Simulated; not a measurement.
System: HgTe.

```
Hg Te
1.0
     5.84300    0.00000    0.00000
     0.00000    5.84300    0.00000
     0.00000    0.00000    5.84300
Hg Te
4 4
Direct
  0.00000 0.00000 0.00000
  0.50000 0.50000 0.00000
  0.50000 0.00000 0.50000
  0.00000 0.50000 0.50000
  0.50000 0.00000 0.00000
  0.00000 0.50000 0.00000
  0.00000 0.00000 0.50000
  0.50000 0.50000 0.50000
```

Space group Fm-3m; computed pressure about 4 GPa in this cell.

These are results of DFT, LDA, PAW with the program's default frozen-core files, scalar-relativistic, not measurements.

Question: What will maps of the valence pseudo-density and electron localisation function show?

Answer: Hg–Te (2.92 Å): the density is about 0.31 e/Å³ at the midpoint; the ELF is about 0.35 at the midpoint and 0.25 at its lowest between the atoms (no localised pair shows between them).

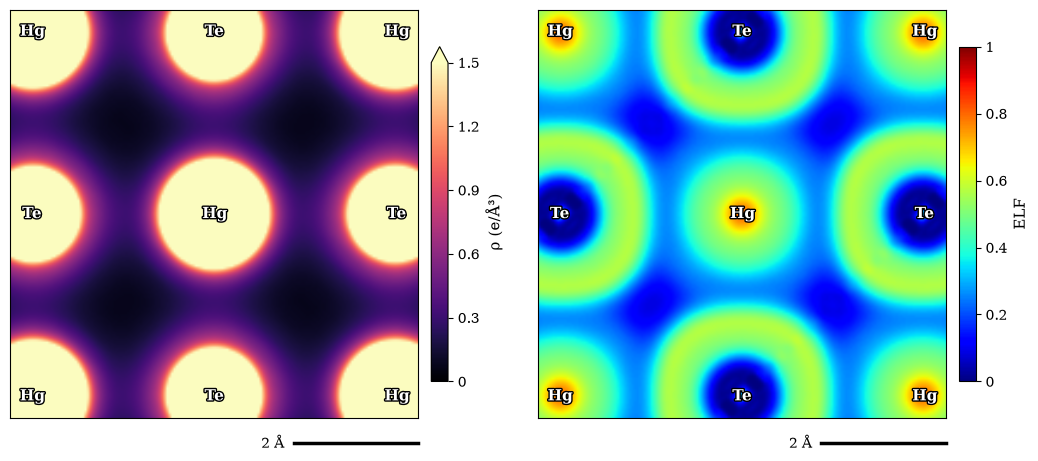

Computed valence pseudo-density and electron localisation function on the (010) plane of the conventional cell, in this order. 

The density is the valence pseudo-density of a PAW calculation; it isn't the true density close to the nuclei.

Time and hardware: the run behind this (2 atoms in its input) took 5.5 s of wall time on one thread of Intel Xeon Platinum 8488C (Sapphire Rapids), with a peak memory of 0.49 GiB. The host was shared, so the time is rough. The program was a development build.
